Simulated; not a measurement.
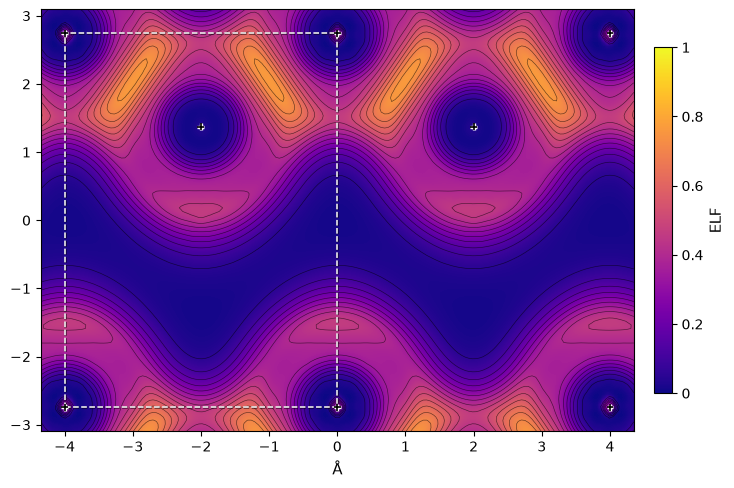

The electron localisation function on a plane through atoms (crosses mark nuclei in the plane).

The calculation used DFT, PBE, plane-wave PAW, default files, scalar-relativistic.

Candidates:
A. GaS, a = 3.59 Å, b = 3.59 Å, c = 15.50 Å, α = 90.00°, β = 90.00°, γ = 120.00°. Space group P6₃/mmc; computed pressure about 2 GPa in this cell.
B. Ge, a = 4.00 Å, b = 4.00 Å, c = 5.49 Å, α = 90.00°, β = 90.00°, γ = 90.00°. Space group I4₁/amd; computed pressure about 6 GPa in this cell.
C. InSb, a = 5.36 Å, b = 5.71 Å, c = 3.06 Å, α = 90.00°, β = 90.00°, γ = 90.00°. Space group Pmmn; not relaxed (largest force 0.7 eV/Å); computed pressure about 18 GPa in this cell.

Which system is this?

Answer. Candidate B: Ge on the (010) plane of the conventional cell, which holds Ge. Ge–Ge (2.43 Å): the ELF peaks at about 0.75 between the atoms: a covalent bond.

Run times: 3 timed runs behind this (inputs of 2 to 8 atoms) took 7.5 to 49 s of wall time each, on one thread of Intel Xeon 6975P-C (Granite Rapids) or Intel Xeon Platinum 8259CL (Skylake/Cascade Lake). The hosts were shared, and the program was a development build.
